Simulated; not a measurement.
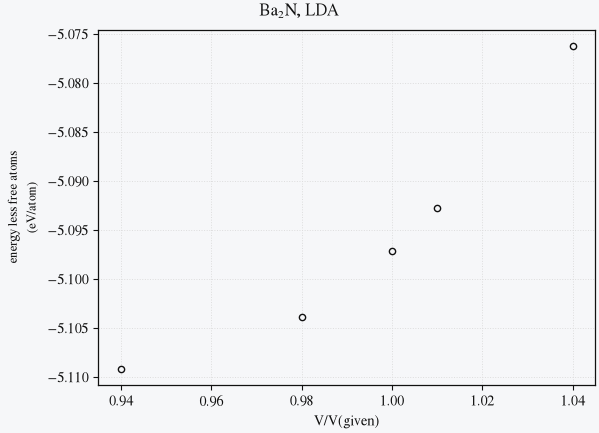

The figure shows the energy less free atoms against V/V(given) for Ba₂N, space group R-3m (No. 166).

The given structure:
```
Ba N
1.0
     1.99540    1.15204    7.35967
    -1.99540    1.15204    7.35967
     0.00000   -2.30409    7.35967
Ba N
2 1
Direct
  0.26690 0.26690 0.26690
  0.73310 0.73310 0.73310
  0.00000 0.00000 0.00000
```

Method: periodic Kohn-Sham DFT of a crystal at fixed atoms, scaled to the stated factor times the given cell; pressure positive in compression, energy less spherical unpolarised free atoms. Level: LDA.

- method: all-electron LAPW
- relativity: scalar
- k mesh: 9×9×9
- occupations: Fermi–Dirac
- smearing width: 0.02 eV
- basis error target: 1 (meV/atom)
- nucleus: Gaussian

V(given) is 33.84 Å³/atom.

From this curve and the settings, what does the calculation give for the pressure at the same points?

The pressure falls from 0.080 GPa at V/V(given) 0.94 to −3.022 GPa at 1.04.

| V/V(given) | pressure (GPa) |
| --- | --- |
| 0.94 | 0.080 |
| 0.98 | −1.292 |
| 1.00 | −1.909 |
| 1.01 | −2.205 |
| 1.04 | −3.022 |

Note: no spin-orbit coupling on heavy atoms; the atomic fractions, and in a volume scan the shape, are frozen while scaling, which makes layered, chain and framework solids too stiff.

Time and hardware: 5 timed runs behind this (inputs of 3 atoms) took 55 to 70 s of wall time each (median 58 s), on one thread of Arm Neoverse V2. Launch command: `dft run input.yaml --threads 1 --pin off --max-ram 4096MiB --backend cpu --events-out ev --progress --plain --runs-dir out`. The hosts were shared, and the program was a development build.
